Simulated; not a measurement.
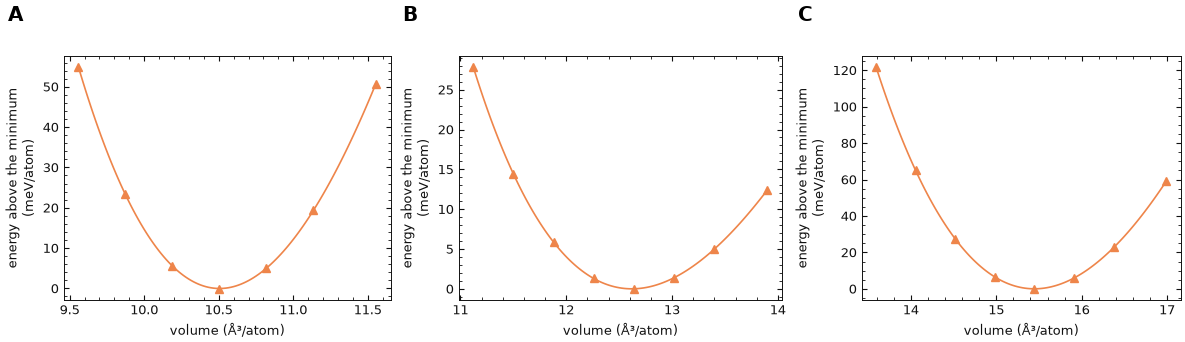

Each panel shows the energy above the minimum against volume for one of these solids: Ga₂O₃, C2/m (No. 12); SiO₂, P3_221 (No. 154); Ti₃Si, P6_3/mmc (No. 194).

How it was computed, with an electronic-structure code: third-order Birch-Murnaghan fit to density functional energies at scaled volumes of the given relaxed cell, shape and atoms relaxed at each volume (as far as symmetry leaves them free); energies count from the fitted minimum; plane waves with PAW datasets, Γ-centred k mesh. Level: r2SCAN, no spin polarisation.

Q: Which panel belongs to which solid?

A: A is Ga₂O₃ (energy above the minimum from −0.1 meV/atom to 54.8 meV/atom, V0 10.51 Å³/atom, B0 179 GPa); B is SiO₂ (energy above the minimum from 0.0 meV/atom to 27.8 meV/atom, V0 12.62 Å³/atom, B0 37.9 GPa); C is Ti₃Si (energy above the minimum from 0.0 meV/atom to 121.7 meV/atom, V0 15.45 Å³/atom, B0 143 GPa).

Timing: 23 of the runs behind this (inputs of 8 to 10 atoms) took 20 s to 4 min of wall time each (median 59 s), on 2 threads of various AMD EPYC, Arm Neoverse and Intel Xeon processors. The hosts were shared with other jobs. The program was a development build.
